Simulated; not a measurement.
# CsBr: optical response by level

Aim: the dielectric function of CsBr in the independent-particle picture, and how it depends on the functional and on the gap. The runs, in order: HSE06 for the gap; optics with PBE on 4×4×4; optics with r2SCAN on 4×4×4; optics with PBE and scissors to the HSE06 gap on 4×4×4; optics with PBE with spin-orbit coupling on 4×4×4.

The COD entry's cell or inner coordinates are ideal or old and differ from later refinements, so a difference from it is no clean test against experiment.

Program: the unnamed code. Level of theory: plane waves, PAW; no local fields, no excitons. These are calculated values, not measurements.

### Step 1. The structure to begin with

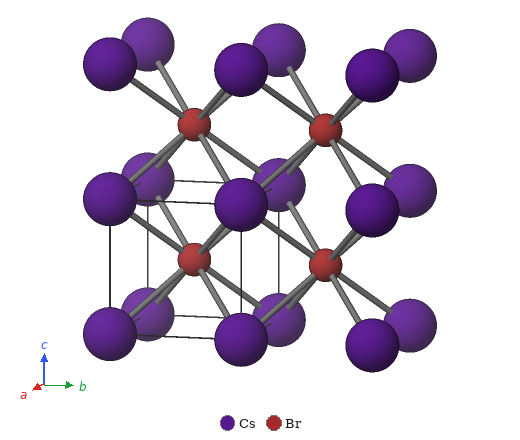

Start, viewed slightly off an axis; caesium purple, bromine red. 1×2×2 cells are drawn. Atoms on the faces are drawn again on the opposite ones.

Structure file:

```
CELL_PARAMETERS angstrom
4.31960 0.00000 0.00000
0.00000 4.31960 0.00000
0.00000 0.00000 4.31960
ATOMIC_POSITIONS crystal
Cs 0.00000 0.00000 0.00000
Br 0.50000 0.50000 0.50000
```

Cell and atoms come from an earlier r2SCAN relaxation. Spin-orbit coupling, which matters for Cs, is in the runs so named alone.

### Step 2. A hybrid for the gap

The input, input.yaml:

```yaml
crystal:
  lattice:
    - [4.3196005605, 0.0, 0.0]
    - [0.0, 4.3196005605, 0.0]
    - [0.0, 0.0, 4.3196005605]
  atoms:
    - { symbol: Cs, position: [0.0, 0.0, 0.0] }
    - { symbol: Br, position: [0.5, 0.5, 0.5] }
kpoints:
  mp_grid: { grid: [4, 4, 4] }
  band_path:
    path:
      - [0.0, 0.0, 0.0]
      - [0.0, 0.5, 0.0]
      - [0.5, 0.5, 0.0]
      - [0.5, 0.5, 0.5]
      - [0.0, 0.5, 0.5]
    npoints: 1
hamiltonian:
  xc: hse06
scf:
  occupations: { method: fixed }
  n_extra_bands: 4
output:
  forces: true
  stress: true
  eigenvalues: true
```

On the command line:

```console
> dft run input.yaml --threads 4 --pin off --max-ram 3686MiB --backend cpu --events-out ev --progress --plain --runs-dir out
```

Output:

```text
Warning: output.stress: scf.convergence.dr2_threshold = 1e-7 eV (the SCF's general default) is looser than the 2e-10 eV advised for a printed stress (1e-10 eV for each atom of the cell: 2). What an SCF threshold leaves in a stress goes as its square root, and in the free energy as the threshold itself, and one threshold admits the most on a small cell: of the crystals measured, under no hybrid functional and no lock of the moments, on runs that ended without the residual-converged pass, on stresses that held no estimate of that error, the worst erred by over 100 MPa in a component at 1e-7 eV an atom and by under 5 at 1e-10. Set scf.convergence.dr2_threshold to 2e-10 eV or tighter. The threshold is an SCF's pass mark: one that does not reach it within its budget of iterations ends unconverged, or closes short of it on a stop that the run arms, and scf.convergence.dr2_threshold's page says what that costs each kind of run
Warning: output.stress: scf.exx.energy_threshold = 1e-6 eV is looser than the 2e-8 eV advised for a stress under a hybrid functional (1e-8 eV for each atom of the cell: 2). Every SCF of the exchange loop can meet its threshold on dr2 while the loop round them stops early: no threshold on dr2 bounds what that leaves in the stress. Set scf.exx.energy_threshold to 2e-8 eV or tighter. The threshold is the loop's pass mark: a loop that does not reach it within its budget of cycles ends unconverged, and scf.exx.energy_threshold's page has the law
Warning: RAYON_NUM_THREADS=4 ignored (pool sized by the plan → 4); use --threads N
scf.n_extra_bands = 4 over 8 filled bands (N_el = 16.0): the run solves 12 bands
Engine: dft, aarch64-unknown-linux-gnu
Pseudopotentials: kind: paw
Pseudopotential: Cs, paw, valence charge 9, recommended cutoff 420 eV (normal), Cs.paw
Pseudopotential: Br, paw, valence charge 7, recommended cutoff 420 eV (normal), Br.paw
Functional definition: HSE06
  parameter a = 0.25
  parameter omega = 0.11/bohr
  exchange = pbe_x - a*pbe_x_sr(omega) + a*exact_x_sr(omega)
  correlation = pbe_c
davidson cushion auto → on  (no smearing: the cushion is to keep the highest requested band from converging to the state above it; pin scf.eigensolver.cushion to override)
Crystal: 2 atoms, lattice volume = 80.599 Å³
Basis set: ecut = 420 eV, 1575 PW (Γ), exchange–correlation on 60×60×60 points (8 copies of the dense FFT grid, shifted against one another)
Bands: 12, of which v1, the nominal top of the filled ones, is band 8 counted from 1 (7 counted from 0)
Symmetry: 48 space group operations
Space group: Pm-3m (ITA 221), of the structure as read, at distance tolerance 4.3e-5 Å
k-points: 10 of 64
Non-local potential: Cs, projectors of the file, l = 0: 3, l = 1: 2, l = 2: 2, l = 3: 2
Non-local potential: Br, projectors of the file, l = 0: 2, l = 1: 2, l = 2: 2
PAW form: soft (Blöchl's): semilocal exchange-correlation on the pseudo side does not see the compensation charge
PAW frozen core: Cs, regenerated for the run's functional, and the local potential with it (the file was generated under x = pbe(κ = 0.804, μ = 0.2195149727645171), c = pbe(β = 0.06672455060314922))
PAW frozen core: Br, regenerated for the run's functional, and the local potential with it (the file was generated under x = pbe(κ = 0.804, μ = 0.2195149727645171), c = pbe(β = 0.06672455060314922))
PAW one-centre angular grid: Cs, 194 points (default); XC on 96 Gauss nodes
PAW one-centre angular grid: Br, 110 points (default); XC on 64 Gauss nodes
Initial density: superposition of atomic densities (neutral atoms: chi_scale 0, normalization atom), corrected by the library's trained network
Initial wavefunctions: pseudopotential atomic-orbital guess
Functional: x = pbe(κ = 0.804, μ = 0.2195149727645171), c = pbe(β = 0.06672455060314922), warm-up for x = pbe(κ = 0.804, μ = 0.2195149727645171) + 0.25 (exact − pbe) at short range (hse, ω = 0.20786987370883472 Å⁻¹), c = pbe(β = 0.06672455060314922); HSE06 as pw.x's `hse` composes it (authors' and Libxc's form: `xc: wpbeh`)
SCF iter   1: F=—  HF=-8457.469957 eV  |F-HF|=—  |Δ(HF+E_count)|=         —  Δρ=1.13e-3  dr2=1.67e-3  ethr=1.77e-3  ⟨swp⟩=2.7  Hψ=968  notcnv=0
preconditioner: auto → none  [insulator: Δε(μ)=4.417 eV  Ē_g=11.675 eV  n_scr=18 (ndim 8)  ℏωp=15.5 eV  f_vac=0.000]
iter 2 solved again at ethr=2.21e-7 eV; its pass at ethr=1.04e-5 eV (dr2=3.54e-5 eV) is discarded
SCF iter   2: F=-8457.469802 eV  HF=-8457.469737 eV  |F-HF|=6.54e-5  |Δ(HF+E_count)|=   2.20e-4  Δρ=1.95e-4  dr2=3.31e-5  ethr=2.21e-7  ⟨swp⟩=4.4  Hψ=847  notcnv=0  defer=1
SCF 1 stopped early in 2 iterations: F = -8457.469802 eV  dr2 = 3.31e-5
Initial density: handed on by an earlier stage of this run
Initial wavefunctions: those handed on with the density
Functional: x = pbe(κ = 0.804, μ = 0.2195149727645171) + 0.25 (exact − pbe) at short range (hse, ω = 0.20786987370883472 Å⁻¹), c = pbe(β = 0.06672455060314922); HSE06 as pw.x's `hse` composes it (authors' and Libxc's form: `xc: wpbeh`)
Exchange kernel: α = 0.2500, screened, ω = 0.2079 Å⁻¹, Wigner–Seitz truncation, v(0) = 1040.3814 eV·Å³, q-mesh 4×4×4, nearest image of the exchange supercell L = 17.28 Å, pair-density grid 18×18×18, without the augmentation charges, whose exchange is taken in its separable form by FFT convolution over the k-point mesh (sized by the pseudopotential files, 30×30×30 at the most), smooth part of the exact exchange by density-matrix convolution
Frozen-core exchange: fock
SCF iter   1: F=—  HF=-8464.457726 eV  |F-HF|=—  |Δ(HF+E_count)|=         —  Δρ=2.59e-3  dr2=5.63e-3  ethr=2.07e-6  ⟨swp⟩=8.0  Hψ=716  notcnv=0
preconditioner: auto → none  [insulator: Δε(μ)=5.646 eV  Ē_g=13.239 eV  n_scr=18 (ndim 8)  ℏωp=15.5 eV  f_vac=0.000]
SCF iter   2: F=—  HF=-8464.455776 eV  |F-HF|=—  |Δ(HF+E_count)|=   1.95e-3  Δρ=1.13e-3  dr2=7.27e-4  ethr=2.07e-6  ⟨swp⟩=4.2  Hψ=438  notcnv=0  defer=1
SCF iter   3: F=—  HF=-8464.457513 eV  |F-HF|=—  |Δ(HF+E_count)|=   1.74e-3  Δρ=4.52e-4  dr2=1.83e-4  ethr=2.07e-6  ⟨swp⟩=3.1  Hψ=354  notcnv=0
SCF iter   4: F=—  HF=-8464.457459 eV  |F-HF|=—  |Δ(HF+E_count)|=   5.47e-5  Δρ=6.97e-5  dr2=5.69e-6  ethr=1.10e-6  ⟨swp⟩=3.0  Hψ=307  notcnv=0
SCF iter   5: F=-8464.457476 eV  HF=-8464.457477 eV  |F-HF|=1.40e-6  |Δ(HF+E_count)|=   1.83e-5  Δρ=2.61e-5  dr2=1.10e-6  ethr=2.44e-8  ⟨swp⟩=4.1  Hψ=437  notcnv=0
SCF 2 stopped early in 5 iterations: F = -8464.457476 eV  dr2 = 1.10e-6
hybrid outer 1: dexx = +2.364e-3 eV, tail = 1.03e-5 eV
Exchange kernel: α = 0.2500, screened, ω = 0.2079 Å⁻¹, Wigner–Seitz truncation, v(0) = 1040.3814 eV·Å³, q-mesh 4×4×4, nearest image of the exchange supercell L = 17.28 Å, pair-density grid 18×18×18, without the augmentation charges, whose exchange is taken in its separable form by FFT convolution over the k-point mesh (sized by the pseudopotential files, 30×30×30 at the most), smooth part of the exact exchange by density-matrix convolution
Frozen-core exchange: fock
SCF iter   1: F=—  HF=-8464.457767 eV  |F-HF|=—  |Δ(HF+E_count)|=         —  Δρ=2.23e-5  dr2=1.26e-7  ethr=3.21e-7  ⟨swp⟩=3.0  Hψ=330  notcnv=0
preconditioner: auto → none  [insulator: Δε(μ)=5.611 eV  Ē_g=13.229 eV  n_scr=18 (ndim 8)  ℏωp=15.5 eV  f_vac=0.000]
SCF iter   2: F=—  HF=-8464.457767 eV  |F-HF|=—  |Δ(HF+E_count)|=   6.32e-8  Δρ=1.07e-5  dr2=3.72e-8  ethr=7.56e-10  ⟨swp⟩=4.5  Hψ=453  notcnv=0  defer=1
SCF iter   3: F=—  HF=-8464.457767 eV  |F-HF|=—  |Δ(HF+E_count)|=   9.35e-9  Δρ=5.44e-6  dr2=2.88e-8  ethr=2.04e-10  ⟨swp⟩=3.0  Hψ=395  notcnv=0
SCF iter   4: F=-8464.457767 eV  HF=-8464.457767 eV  |F-HF|=3.55e-9  |Δ(HF+E_count)|=   9.72e-9  Δρ=2.47e-6  dr2=8.90e-9  ethr=1.51e-10  ⟨swp⟩=2.0  Hψ=280  notcnv=0
SCF 3 converged in 4 iterations: F = -8464.457767 eV  dr2 = 8.90e-9
  Residual-converged pass: ⟨swp⟩=3.5  Hψ=323  notcnv=0  max |occ|·‖R‖ = 2.4e-6 eV (tolerance 2.4e-6 eV)  dr2=8.20e-9  dr2_onsite=2.73e-10  max |Δocc| = 0.0e0
hybrid outer 2: dexx = +1.463e-7 eV, tail = 2.16e-8 eV, Δε = 1.47e-3 eV (about 6.41e-5 eV left of the loop's levels)
NSCF: frozen V_eff on 5 k-points
hybrid SCF converged: 2 outer / 9 inner (+2 warm-up), last move |dexx| = 1.46e-7 eV, tail = 2.16e-8 eV
Stability not checked: this state was not tested for a lower state beside it, because the functional holds exact exchange (a hybrid, or Hartree-Fock), whose exchange loop this test does not read (fock_operator; see scf.lower_state_search)
Free energy (F): -8464.457768 eV
Frozen-core exchange: fock
Harris-Foulkes:  -8464.457768 eV  (|F-HF|=3.55e-9)
Internal energy: -8464.457768 eV  (E = F + TS)
E sigma→0 (E₀):  -8464.457768 eV
Fermi energy:    2.073703 eV
--- Per-component energies (eV) ---
  E_band       = -80.076360
  E_kinetic    = 276.419138
  E_local      = -421.921571  (includes V_loc(G=0)·N_el)
  E_nonlocal   = 100.044055
  E_hartree    = 124.766873
  E_xc         = -349.073755
  E_vxc        = -185.965318  (∫ρ·V_xc dr)
  E_exx        = -29.487970  (= α·E_x^exact, valence–valence)
  E_paw        = -7381.476033  (= ΣΔE_a)
  E_vpaw       = -39.208952  (= ΣTr[D̂ρ^β])
  E_aug_tail   = -0.000002  (compensation charges beyond the density's cutoff)
  E_ewald      = -783.207478
  E_core_change = -0.521018  (= ΣΔE_core)
  E_smearing   = -0.000000  (= −TS)
  E_closure    = -0.000006  (closes the sum)
  Σ components = -8464.457768   (vs F -8464.457768, Δ=0.00e0)
--- Forces (eV/Å), atoms counted from 1 ---
  atom   1  Cs    -0.00000000     0.00000000    -0.00000000
  atom   2  Br     0.00000000    -0.00000000    -0.00000000
  max |Σ_I F_I| component: 7.40e-31 eV/Å
--- Stress (GPa, compression-positive) ---
        0.385282       0.000000       0.000000
        0.000000       0.385282       0.000000
        0.000000       0.000000       0.385282
  P = ⅓ Tr σ = 0.3853 GPa (3.853 kbar)
--- Band table (eV; the first three rows and the last of 10) ---
  k-point 0: bands = ["-19.0220", "-11.2842", "-4.6308", "-4.6308", "-4.6308", "2.0717", "2.0717", "2.0717", "7.6845", "8.1559", "8.1559", "12.5300"]
  k-point 1: bands = ["-18.9946", "-11.2897", "-4.8261", "-4.5768", "-4.5768", "1.3282", "1.9760", "1.9760", "8.5554", "8.9838", "9.4139", "12.2528"]
  k-point 2: bands = ["-18.9668", "-11.2972", "-4.9994", "-4.5212", "-4.5212", "0.7394", "1.8761", "1.8761", "9.2162", "10.5439", "10.9526", "11.4397"]
  k-point 9: bands = ["-18.8760", "-11.0914", "-5.0247", "-5.0247", "-5.0247", "0.8911", "0.8911", "0.8911", "11.6454", "11.6454", "11.6454", "12.3640"]
```

Run time: 18 s. Hardware: 4 threads of Arm Neoverse V2, shared host; peak memory 1.1 GiB.

HSE06 puts the least direct gap over the mesh and the named points at 5.613 eV, and the least gap at 5.611 eV.

### Step 3. Optics, PBE

The input, input.yaml:

```yaml
crystal:
  lattice:
    - [4.3196005605, 0.0, 0.0]
    - [0.0, 4.3196005605, 0.0]
    - [0.0, 0.0, 4.3196005605]
  atoms:
    - { symbol: Cs, position: [0.0, 0.0, 0.0] }
    - { symbol: Br, position: [0.5, 0.5, 0.5] }
kpoints:
  mp_grid: { grid: [4, 4, 4] }
hamiltonian:
  xc: pbe
scf:
  occupations: { method: fixed }
output:
  optics:
    e_range: [0, 19]
    de: 0.05
    sigma: 0.1
    bands: { spectra_wanted_up_to: 19 }
```

On the command line:

```console
> dft run input.yaml --threads 4 --pin off --max-ram 3686MiB --backend cpu --events-out ev --progress --plain --runs-dir out
```

Output:

```text
Warning: RAYON_NUM_THREADS=4 ignored (pool sized by the plan → 4); use --threads N
[... 4 set-up lines as earlier in the session ...]
Functional definition: PBE
  parameter kappa = 0.804
  parameter beta = 0.06672455060314922
  exchange = pbe_x(kappa = kappa, mu = beta*pi^2/3)
  correlation = pbe_c(beta = beta)
Crystal: 2 atoms, lattice volume = 80.599 Å³
Basis set: ecut = 420 eV, 1575 PW (Γ)
Bands: 12, of which v1, the nominal top of the filled ones, is band 8 counted from 1 (7 counted from 0)
[... 2 set-up lines as earlier in the session ...]
k-points: 10 of 64
[... 3 set-up lines as earlier in the session ...]
PAW one-centre angular grid: Cs, 194 points (default); XC on 64 Gauss nodes
[... 3 set-up lines as earlier in the session ...]
Functional: x = pbe(κ = 0.804, μ = 0.2195149727645171), c = pbe(β = 0.06672455060314922)
SCF iter   1: F=—  HF=-8457.473364 eV  |F-HF|=—  |Δ(HF+E_count)|=         —  Δρ=3.14e-4  dr2=8.04e-5  ethr=1.77e-3  ⟨swp⟩=5.8  Hψ=680  notcnv=0  defer=17
preconditioner: auto → Resta (q_TF=auto, 2.084 Å⁻¹)  ε∞=2.8  [insulator: Δε(μ)=4.444 eV  Ē_g=11.699 eV  n_scr=18 (ndim 8)  ℏωp=15.5 eV  f_vac=0.000  ε∞_Penn≈2.8]
SCF iter   2: F=—  HF=-8457.473703 eV  |F-HF|=—  |Δ(HF+E_count)|=   3.39e-4  Δρ=1.96e-4  dr2=3.73e-5  ethr=5.02e-7  ⟨swp⟩=3.5  Hψ=376  notcnv=0  defer=17
SCF iter   3: F=—  HF=-8457.473836 eV  |F-HF|=—  |Δ(HF+E_count)|=   1.33e-4  Δρ=9.27e-5  dr2=8.45e-6  ethr=2.33e-7  ⟨swp⟩=2.0  Hψ=213  notcnv=0  defer=17
SCF iter   4: F=—  HF=-8457.473834 eV  |F-HF|=—  |Δ(HF+E_count)|=   1.43e-6  Δρ=3.79e-5  dr2=1.14e-6  ethr=5.28e-8  ⟨swp⟩=2.0  Hψ=147  notcnv=0  defer=9
SCF iter   5: F=—  HF=-8457.473834 eV  |F-HF|=—  |Δ(HF+E_count)|=   2.88e-7  Δρ=1.20e-5  dr2=1.70e-7  ethr=7.12e-9  ⟨swp⟩=2.0  Hψ=190  notcnv=0  defer=2
SCF iter   6: F=—  HF=-8457.473834 eV  |F-HF|=—  |Δ(HF+E_count)|=   3.58e-8  Δρ=3.07e-6  dr2=1.05e-8  ethr=1.06e-9  ⟨swp⟩=2.0  Hψ=161  notcnv=0  defer=2
SCF iter   7: F=—  HF=-8457.473834 eV  |F-HF|=—  |Δ(HF+E_count)|=   2.43e-9  Δρ=9.26e-7  dr2=8.53e-10  ethr=6.55e-11  ⟨swp⟩=2.1  Hψ=176  notcnv=0  defer=2
SCF iter   8: F=—  HF=-8457.473834 eV  |F-HF|=—  |Δ(HF+E_count)|=  2.64e-10  Δρ=1.24e-7  dr2=1.57e-11  ethr=5.33e-12  ⟨swp⟩=2.1  Hψ=164  notcnv=0  defer=2
SCF iter   9: F=-8457.473834 eV  HF=-8457.473834 eV  |F-HF|=0.00e0  |Δ(HF+E_count)|=  1.82e-12  Δρ=5.04e-9  dr2=2.12e-14  ethr=1.00e-12  ⟨swp⟩=5.7  Hψ=570  notcnv=0
SCF 1 converged in 9 iterations: F = -8457.473834 eV  dr2 = 2.12e-14
NSCF: frozen V_eff on 10 k-points
Optics k sum: 0 of 10 k-points
[...]
output.optics: what the bands over the 39 summed would add to eps1, eps2 and the energy-loss function is held between a lower and an upper bound (7 Lanczos steps). eps1, eps2 and their loss function (loss_summed_bands) are given on every row as the summed bands alone make them. Along an axis, on a row where the two bounds hold the loss function to about 1 % of the greater of itself and 0.5 % of |1/eps|, its cell (loss_completed) is given, with the completed eps1 and eps2 that it is formed of (a cell that is left empty reads nan in the table and null in the record). The two bounds hold it so along every axis on all 381 rows up to 19.000 eV. The run works to bound the rows up to 19.000 eV and no higher ones: a peak of the loss function over that energy may be left empty with no warning. To have the run work for it, set output.optics.bands.spectra_wanted_up_to to a higher energy. perfect_screening_sum, loss_f_sum_n_eff and, beside carriers, perfect_screening_limit are those of loss_summed_bands: over the bounded function the two sums would run over rows that are not all bounded, and lack what the bands left out lay past the top of the energy grid. Bounded is said of the bands left out alone, which are those that the basis at basis.ecutwfc holds: it says nothing of that cutoff, of the k-point mesh, of what the sum inside its cells errs by (eps2_relative_error), of the factors of all_electron_strengths, nor of how far the SCF is converged. The bands left out are taken at the k-points, and what their mean over the points' cells stands off that by is in neither bound: the run's estimate of it, which the test of a row counts in, is 0.07 % of |eps| at the most among the values given; where the mean stood off by over 0.5 % the points' spread read 0.1 to 3 times that
SCF converged after 9 iterations
Free energy (F): -8457.473834 eV
Harris-Foulkes:  -8457.473834 eV  (|F-HF|=0.00e0)
Internal energy: -8457.473834 eV  (E = F + TS)
E sigma→0 (E₀):  -8457.473834 eV
Fermi energy:    2.905999 eV
--- Per-component energies (eV) ---
  E_band       = -60.125256
  E_kinetic    = 276.748238
  E_local      = -422.730502  (includes V_loc(G=0)·N_el)
  E_nonlocal   = 100.305812
  E_hartree    = 124.665168
  E_xc         = -439.964828
  E_vxc        = -231.509941  (∫ρ·V_xc dr)
  E_paw        = -7313.290243  (= ΣΔE_a)
  E_vpaw       = -32.269199  (= ΣTr[D̂ρ^β])
  E_aug_tail   = -0.000002  (compensation charges beyond the density's cutoff)
  E_ewald      = -783.207478
  E_smearing   = -0.000000  (= −TS)
  E_closure    = 0.000000  (closes the sum)
  Σ components = -8457.473834   (vs F -8457.473834, Δ=0.00e0)
--- Band table (eV; the first three rows and the last of 10) ---
  k-point 0: bands = ["-16.8868", "-9.4300", "-3.4935", "-3.4935", "-3.4935", "2.9013", "2.9013", "2.9013", "7.3432", "7.8523", "7.8523", "11.9702"]
  k-point 1: bands = ["-16.8626", "-9.4353", "-3.6880", "-3.4454", "-3.4454", "2.1798", "2.8090", "2.8090", "8.2264", "8.6171", "9.0550", "11.7127"]
  k-point 2: bands = ["-16.8381", "-9.4426", "-3.8602", "-3.3958", "-3.3958", "1.6319", "2.7124", "2.7124", "8.8342", "10.1079", "10.5529", "11.0589"]
  k-point 9: bands = ["-16.7566", "-9.2606", "-3.8754", "-3.8754", "-3.8754", "1.7857", "1.7857", "1.7857", "11.1322", "11.1322", "11.1322", "11.9519"]
```

Run time: 4 s. Hardware: 4 threads of Arm Neoverse V2, shared host; peak memory 0.55 GiB.

From the head of optics.tsv:

```
# eps_inf(xx yy zz) = 3.312950 3.312950 3.312950
# eps_inf_bands = all
# eps_inf_summed_bands(xx yy zz) = 3.299121 3.299121 3.299121
# eps_inf_completed(xx yy zz) = 3.312950 3.312950 3.312950
# eps2_relative_error = 0.0031
# eps_inf_relative_error = 0.0039
# f_sum_n_eff(xx yy zz) = 15.520664 15.520664 15.520664 of n_electrons = 16.000000
# n_bands = 39
# n_bands_set_by = photon_energy
# valid_up_to_ev = 23.973275
# least_direct_gap_ev = 4.441921e0 at k(fractional) = 0.000000 0.000000 0.000000, k_point = 0, channel = 0, bands = 7 8 (counted from 0)
```

The dielectric function from optics.tsv (isotropic), one row in 7 (narrow peaks fall between the rows):

```
E (eV)  ε₂ xx  ε₁ xx
  4.25   0.00   4.44
  4.60   0.28   4.92
  4.95   0.57   5.33
  5.30   1.03   5.70
  5.65   2.00   6.41
  6.00   3.86   6.75
  6.35   5.73   4.19
  6.70   5.53   2.27
  7.05   3.16   1.74
  7.40   3.07   2.24
  7.75   2.73   2.94
  8.10   4.69   2.59
  8.45   5.06  -0.69
  8.80   2.45  -0.59
  9.15   1.73   0.23
  9.50   1.30   0.63
  9.85   1.01   1.14
 10.20   1.03   1.50
 10.55   0.80   1.86
 10.90   1.14   2.59
 11.25   1.27   3.01
 11.60   2.30   3.96
 11.95   4.22   3.46
 12.30   4.84   1.32
 12.65   3.83   0.68
 13.00   3.39   0.26
 13.35   2.87   0.34
 13.70   2.85   0.45
 14.05   2.55   0.62
 14.40   3.21   0.12
 14.75   3.43  -0.28
 15.10   2.85  -1.57
 15.45   1.74  -1.38
 15.80   1.91  -1.31
 16.15   0.80  -0.83
 16.50   1.01  -0.35
 16.85   1.41  -0.64
 17.20   0.61  -0.55
 17.55   0.75  -0.25
 17.90   0.65  -0.06
 18.25   1.11  -0.08
 18.60   0.97  -0.27
 18.95   0.91  -0.39
```

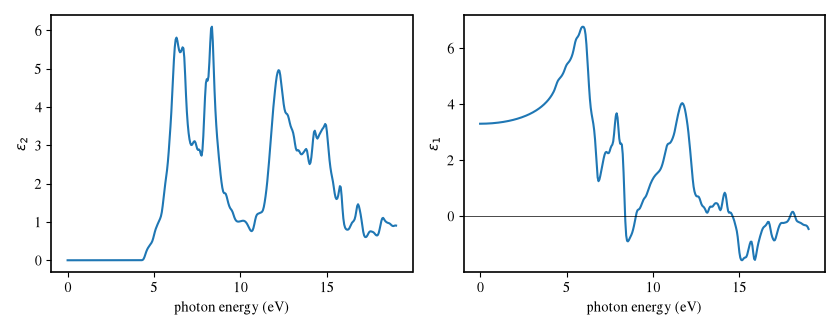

ε₂ and ε₁ against photon energy, from the bands summed.

Tallest peaks of ε₂: 5.8 at 6.30 eV, 5.6 at 6.65 eV, 6.1 at 8.35 eV.

[end of part 1 of 3]
